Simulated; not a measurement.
# Ti: 8 runs along one coordinate

System: Ti (Pmma, 6 atoms in the cell).
Method: DFT r2SCAN, scalar-relativistic, plane waves, PAW, no spin polarisation.

The 8 runs differ only in the geometry, by a shift of atoms along one path in a fixed cell. The shift s is measured from run 5: Ti2 moves along the Cartesian direction (−1.00, 0.00, 0.00), and Ti1, Ti3, Ti4, Ti5 and Ti6 with it in fixed proportion. The structure derives from a Materials Project entry.

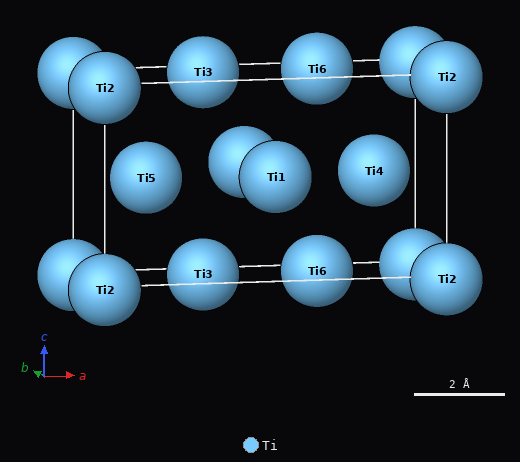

Figure 1. The structure of run 5 (spheres-only view of the cell of the calculation, set on other vectors, seen slightly off an axis; atoms are numbered from 1 in the order of the input). An atom can appear more than once, as a periodic image.

## Input of run 5
```yaml
crystal:
  lattice:
    - [0.0, 0.0, 2.8245629368]
    - [4.5680217062, 0.0, 0.0]
    - [0.0, 7.9120456853, 0.0]
  atoms:
    - { symbol: Ti, position: [0.0, 0.5164184859, 0.5] }
    - { symbol: Ti, position: [0.0, -0.0164184859, 0.0] }
    - { symbol: Ti, position: [0.5, 0.0062398623, 0.3333333333] }
    - { symbol: Ti, position: [0.5, 0.4937601377, 0.8333333333] }
    - { symbol: Ti, position: [0.5, 0.4937601377, 0.1666666667] }
    - { symbol: Ti, position: [0.5, 0.0062398623, 0.6666666667] }
basis:
  ecutwfc: 500
kpoints:
  mp_grid: { grid: [16, 10, 6] }
hamiltonian:
  xc: r2scan
scf:
  occupations: { method: gaussian, width: 0.15 }
output:
  forces: true
  stress: true
  eigenvalues: true
```

Command:
```bash
dft run input.yaml --threads 2 --pin off --max-ram 5120MiB --backend cpu --events-out ev --progress --plain --runs-dir out
```

Run 7 differs from it as follows:
```diff
-    - { symbol: Ti, position: [0.0, 0.5164184859, 0.5] }
-    - { symbol: Ti, position: [0.0, -0.0164184859, 0.0] }
-    - { symbol: Ti, position: [0.5, 0.0062398623, 0.3333333333] }
-    - { symbol: Ti, position: [0.5, 0.4937601377, 0.8333333333] }
-    - { symbol: Ti, position: [0.5, 0.4937601377, 0.1666666667] }
-    - { symbol: Ti, position: [0.5, 0.0062398623, 0.6666666667] }
+    - { symbol: Ti, position: [0.0, 0.5328369718, 0.5] }
+    - { symbol: Ti, position: [0.0, -0.0328369718, 0.0] }
+    - { symbol: Ti, position: [0.5, 0.0124797247, 0.3333333333] }
+    - { symbol: Ti, position: [0.5, 0.4875202753, 0.8333333333] }
+    - { symbol: Ti, position: [0.5, 0.4875202753, 0.1666666667] }
+    - { symbol: Ti, position: [0.5, 0.0124797247, 0.6666666667] }
```

## Results, with one run withheld

| run | shift s of Ti2 (Å) | free energy per atom, from the lowest run given (meV) | pressure (GPa) | force along the path (eV/Å) |
| --- | --- | --- | --- | --- |
| 1 | −0.2750 | 18.14 | 0.02 | 1.170 |
| 2 | −0.1750 | 4.11 | −0.02 | 0.535 |
| 3 | −0.0500 | 0.00 | −0.01 | −0.129 |
| 4 | −0.0250 | 0.81 | −0.02 | −0.261 |
| 5 | 0.0000 | 2.18 | −0.02 | −0.395 |
| 6 | 0.0500 | 6.65 | −0.02 | −0.682 |
| 7 | 0.0750 | ? | ? | ? |
| 8 | 0.1000 | 13.62 | 0.00 | −0.999 |

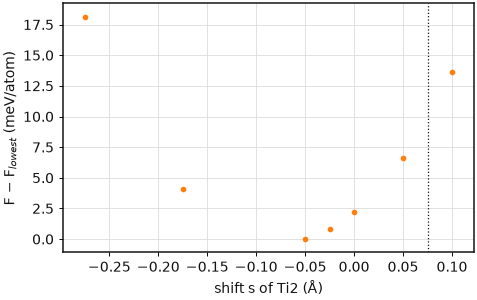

Figure 2. Free energy per atom of the runs given; the dotted line marks run 7.

Fit the runs given and predict run 7.

A cubic polynomial in the coordinate, fitted to the 7 runs given, misses them by at most 0.12 meV per atom. With x = s + 0.0536, it reads F = −0.17565 + 20.134 x + 456.5 x² − 34.949 x³ (meV per atom). At run 7 it gives 9.89 meV per atom, and the run itself gives 9.80. The slope of the fit gives a force −dF/ds of −0.815 eV/Å along the path (summed over the atoms that move), and the printed forces give −0.836 eV/Å. The fit has its minimum at s = −0.0756 Å.

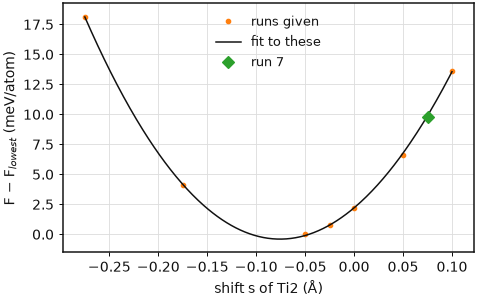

Figure 3. The fit and the withheld run.

## Output, shortened to warnings, some set-up lines, iterations and results (run 7)
```
Basis set: ecut = 500 eV, 2599 PW (Γ), exchange–correlation on 96×144×240 points (64 copies of the dense FFT grid, shifted against one another)
Symmetry: 8 space group operations
k-points: 216 of 960
Initial density: superposition of atomic densities (neutral atoms: chi_scale 0, normalization atom), corrected by the library's trained network
[...]
SCF iter   1: F=—  HF=-15026.160591 eV  |F-HF|=—  |Δ(HF+E_count)|=         —  Δρ=1.86e-2  dr2=3.34e-1  dr2_τ=5.53e-2  ethr=1.77e-3  ⟨swp⟩=6.2  Hψ=37932  notcnv=0
SCF iter   2: F=—  HF=-15026.290447 eV  |F-HF|=—  |Δ(HF+E_count)|=   1.30e-1  Δρ=9.13e-3  dr2=1.34e-1  dr2_τ=6.91e-3  ethr=4.63e-4  ⟨swp⟩=2.2  Hψ=19111  notcnv=0  defer=186
SCF iter   3: F=—  HF=-15026.291416 eV  |F-HF|=—  |Δ(HF+E_count)|=   9.69e-4  Δρ=9.69e-3  dr2=1.62e-1  dr2_τ=9.00e-3  ethr=1.86e-4  ⟨swp⟩=2.2  Hψ=13297  notcnv=0  defer=186
SCF iter   4: F=—  HF=-15026.281589 eV  |F-HF|=—  |Δ(HF+E_count)|=   9.83e-3  Δρ=2.40e-3  dr2=4.45e-3  dr2_τ=4.27e-4  ethr=1.86e-4  ⟨swp⟩=2.0  Hψ=12808  notcnv=0  defer=186
SCF iter   5: F=—  HF=-15026.283819 eV  |F-HF|=—  |Δ(HF+E_count)|=   2.23e-3  Δρ=6.38e-4  dr2=4.93e-4  dr2_τ=1.80e-5  ethr=6.18e-6  ⟨swp⟩=2.3  Hψ=13926  notcnv=0  defer=186
SCF iter   6: F=—  HF=-15026.283917 eV  |F-HF|=—  |Δ(HF+E_count)|=   9.79e-5  Δρ=1.16e-4  dr2=1.28e-5  dr2_τ=6.19e-7  ethr=6.85e-7  ⟨swp⟩=2.2  Hψ=11458  notcnv=0  defer=186
SCF iter   7: F=—  HF=-15026.283923 eV  |F-HF|=—  |Δ(HF+E_count)|=   5.31e-6  Δρ=3.41e-5  dr2=9.61e-7  dr2_τ=4.63e-8  ethr=1.78e-8  ⟨swp⟩=2.0  Hψ=11980  notcnv=0  defer=186
SCF iter   8: F=—  HF=-15026.283923 eV  |F-HF|=—  |Δ(HF+E_count)|=   2.92e-7  Δρ=1.25e-5  dr2=2.59e-7  dr2_τ=7.74e-9  ethr=1.33e-9  ⟨swp⟩=2.0  Hψ=12244  notcnv=0  defer=185
SCF iter   9: F=-15026.283923 eV  HF=-15026.283923 eV  |F-HF|=1.05e-8  |Δ(HF+E_count)|=   2.39e-8  Δρ=3.53e-6  dr2=1.79e-8  dr2_τ=5.25e-10  ethr=1.39e-10  ⟨swp⟩=7.3  Hψ=30397 …
SCF 1 converged in 9 iterations: F = -15026.283923 eV  dr2 = 1.79e-8
SCF converged after 9 iterations
Free energy (F): -15026.283923 eV
Harris-Foulkes:  -15026.283923 eV  (|F-HF|=1.05e-8)
Internal energy: -15026.232077 eV  (E = F + TS)
E sigma→0 (E₀):  -15026.258000 eV
Entropy (-TS):   -0.051846 eV (-8.641 meV/atom)
Fermi energy:    13.615135 eV
--- Per-component energies (eV) ---
  E_band       = -1003.296863
  E_kinetic    = 1637.336053
  E_local      = -4818.466363  (includes V_loc(G=0)·N_el)
  E_nonlocal   = 44.715489
  E_hartree    = 1978.936044
  E_xc         = -557.952908
  E_vxc        = -797.502364  (∫ρ·V_xc dr)
  E_paw        = -6341.172891  (= ΣΔE_a)
  E_vpaw       = -1082.063961  (= ΣTr[D̂ρ^β])
  E_aug_tail   = 0.000551  (compensation charges beyond the density's cutoff)
  E_vtau       = 54.813756  (kinetic-family band-sum trace: ∫τ·v_τ [+ j·A + Jᵃ·Aᵃ] dr)
  E_ewald      = -6968.107308
  E_core_change = -1.520743  (= ΣΔE_core)
  E_smearing   = -0.051846  (= −TS)
  E_closure    = 0.000000  (closes the sum)
  Σ components = -15026.283923   (vs F -15026.283923, Δ=0.00e0)
--- Forces (eV/Å), atoms counted from 1 ---
  atom   1  Ti    -0.33757406     0.00000000    -0.00000000
  atom   2  Ti     0.33757406    -0.00000000     0.00000000
  atom   3  Ti    -0.10579153    -0.01519705    -0.00000000
  atom   4  Ti     0.10579153    -0.01519705    -0.00000000
  atom   5  Ti     0.10579153     0.01519705     0.00000000
  atom   6  Ti    -0.10579153     0.01519705     0.00000000
  max |Σ_I F_I| component: 3.47e-18 eV/Å
--- Stress (GPa, compression-positive) ---
        0.052865      -0.000000      -0.000000
       -0.000000      -0.251395       0.000000
       -0.000000       0.000000       0.148904
  P = ⅓ Tr σ = -0.0165 GPa (-0.165 kbar)
```

Timing: 8 timed runs behind this (r2SCAN single point; inputs of 6 atoms) took 31 to 52 s of wall time each (median 45 s), on 2 threads of virtual AMD Turin (Zen 5). The hosts were shared, so the times are rough. The program was a development build.
